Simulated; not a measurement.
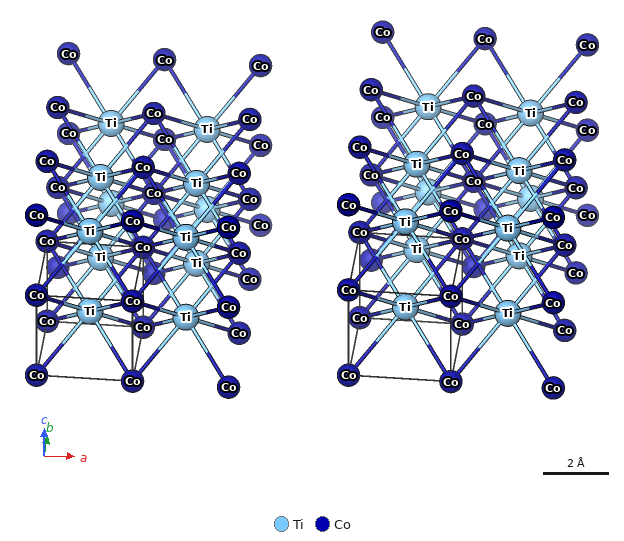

Two geometries of crystalline TiCo (a generated structure, set up in Pm-3m) (coarse preliminary run), drawn at one scale. One is the start of a relaxation, the other its converged end. The picture is a ball-and-stick view of the cell of the calculation, repeated 2 × 3 × 2 with one cell outlined, seen from a free direction.

Method: DFT PBE, scalar-relativistic, plane waves, PAW. Settings: plane-wave cutoff 420 eV; k-point mesh 6 × 6 × 6; occupations gaussian; smearing width 0.1 eV; collinear spin; cell and atoms relaxed; force threshold 0.05 eV/Å; at most 60 steps.

> Which one is relaxed?

The left one is the relaxed one. Case: Zn → Co on all its sites, cell and atoms relaxed. No atom moves by more than 0.005 Å relative to the cell. Cell: a = b = c 3.176 → 2.978 Å (−6.2 %). Volume −17.6 %. Near-neighbour distances that change, for instance: Ti–Ti 3.176 → 2.978 Å, Co–Ti 2.750 → 2.579 Å. The space group stays Pm-3m (No. 221). Over 3 accepted moves (4 points after the start) the energy falls by 206 meV per atom. All forces vanish by symmetry, so only the cell relaxes. The pressure goes from −20.19 to −0.41 GPa. The SCF was repeated once at an unchanged geometry on a basis and grid sized afresh for the cell, which shifted the energy by 1.2 meV per atom at most. Cost: 23 s on 1 thread of Arm Neoverse N1, with other jobs on the host, peak memory 0.33 GiB.
